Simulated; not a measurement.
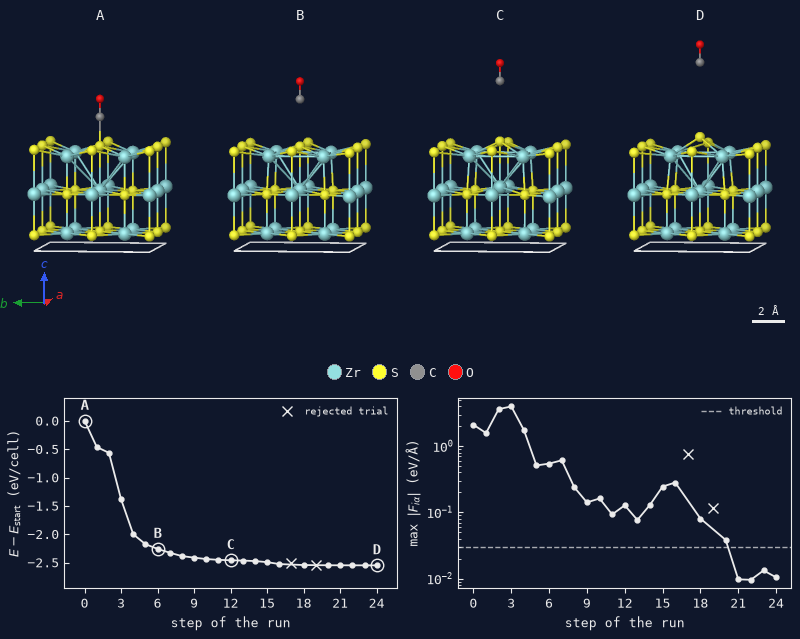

Frames of a constrained relaxation of a slab of composition Zr12CS12O (cut from the Fm-3m phase), marked on the history of the run. The picture is a ball-and-stick view of the cell of the calculation, outlined in the plane, without the vacuum (origin shifted), seen from a free direction.

Case: CO put at a top S site. The slab is the (1 0 0) face of ZrS with CO on it. 8 atoms are held fixed.

All numbers below come from an electronic-structure code, DFT PBE, scalar-relativistic, plane waves, PAW. Set-up: plane-wave cutoff 420 eV; k-point mesh 4 × 4 × 1; occupations gaussian; smearing width 0.1 eV; no spin polarisation; dipole correction; atoms relaxed in a fixed cell; force threshold 0.03 eV/Å; at most 70 steps.

Question: What happens along the run?

Answer: The largest moves, 3.47 Å, are those of C and O atoms. Largest moves by element: C 3.47 Å, O 3.46 Å, S 0.57 Å, Zr 0.27 Å. The cell doesn't change. Some distances before and after: C–S 1.860 → 4.758 Å, S–Zr 2.814 → 3.462 Å, Zr–Zr 3.697 → 3.317 Å, Zr–Zr 3.467 → 3.719 Å. Near contacts open, among them: C–S (1.86 → 4.76 Å). Bond angles that change, for instance: Zr–S–Zr 156.8° → 129.7°, S–Zr–S 101.6° → 121.9°, Zr–S–Zr 87.7° → 99.7°. The energy falls by 2.549 eV per cell of the calculation in 22 accepted moves (24 points after the start). Largest force component left free by the constraints: 2.1 eV/Å at the start, 0.01 eV/Å at the end. The line search rejected the trial steps at points 17, 19 of the run, counted from 0. From step 0 to 6: C and O atoms move most (1.12 Å), energy −2.259 eV per cell of the calculation. From step 6 to 12: C and O atoms move most (1.17 Å), energy −0.200 eV per cell of the calculation. From step 12 to 24: C and O atoms move most (1.18 Å), energy −89.6 meV per cell of the calculation.

```json
{"step": "0", "E − E(0), meV/atom": "0.00", "largest force component, eV/Å": "2.1024", "note": ""}
{"step": "1", "E − E(0), meV/atom": "-17.74", "largest force component, eV/Å": "1.5784", "note": ""}
{"step": "2", "E − E(0), meV/atom": "-21.69", "largest force component, eV/Å": "3.6170", "note": ""}
{"step": "3", "E − E(0), meV/atom": "-53.33", "largest force component, eV/Å": "3.9819", "note": ""}
{"step": "4", "E − E(0), meV/atom": "-76.99", "largest force component, eV/Å": "1.7546", "note": ""}
{"step": "5", "E − E(0), meV/atom": "-83.69", "largest force component, eV/Å": "0.5110", "note": ""}
{"step": "6", "E − E(0), meV/atom": "-86.89", "largest force component, eV/Å": "0.5445", "note": ""}
{"step": "7", "E − E(0), meV/atom": "-89.48", "largest force component, eV/Å": "0.6106", "note": ""}
{"step": "8", "E − E(0), meV/atom": "-91.77", "largest force component, eV/Å": "0.2387", "note": ""}
{"step": "9", "E − E(0), meV/atom": "-92.82", "largest force component, eV/Å": "0.1411", "note": ""}
{"step": "10", "E − E(0), meV/atom": "-93.78", "largest force component, eV/Å": "0.1619", "note": ""}
{"step": "11", "E − E(0), meV/atom": "-94.31", "largest force component, eV/Å": "0.0930", "note": ""}
{"step": "12", "E − E(0), meV/atom": "-94.60", "largest force component, eV/Å": "0.1276", "note": ""}
{"step": "13", "E − E(0), meV/atom": "-94.81", "largest force component, eV/Å": "0.0766", "note": ""}
{"step": "14", "E − E(0), meV/atom": "-95.13", "largest force component, eV/Å": "0.1299", "note": ""}
{"step": "15", "E − E(0), meV/atom": "-95.87", "largest force component, eV/Å": "0.2450", "note": ""}
{"step": "16", "E − E(0), meV/atom": "-97.18", "largest force component, eV/Å": "0.2820", "note": ""}
{"step": "17", "E − E(0), meV/atom": "-96.54", "largest force component, eV/Å": "0.7643", "note": "rejected"}
{"step": "18", "E − E(0), meV/atom": "-97.84", "largest force component, eV/Å": "0.0805", "note": ""}
{"step": "19", "E − E(0), meV/atom": "-97.55", "largest force component, eV/Å": "0.1161", "note": "rejected"}
{"step": "20", "E − E(0), meV/atom": "-97.99", "largest force component, eV/Å": "0.0383", "note": ""}
{"step": "21", "E − E(0), meV/atom": "-98.01", "largest force component, eV/Å": "0.0097", "note": ""}
{"step": "22", "E − E(0), meV/atom": "-98.02", "largest force component, eV/Å": "0.0096", "note": ""}
{"step": "23", "E − E(0), meV/atom": "-98.03", "largest force component, eV/Å": "0.0132", "note": ""}
{"step": "24", "E − E(0), meV/atom": "-98.05", "largest force component, eV/Å": "0.0104", "note": ""}
```

Limits of the set-up: the periodic images lie only 7.4 Å apart, so the values are limited by the cell's size.

Time and hardware: the PBE relaxation behind this (26 atoms in its input) needed 17 min of wall time on 4 threads of Arm Neoverse V2, with a peak memory of 3.6 GiB. Launch command: `dft run input.yaml --threads 4 --pin off --max-ram 10240MiB --backend cpu --events-out ev --progress --plain --runs-dir out`. The host was shared, and the program was a development build.
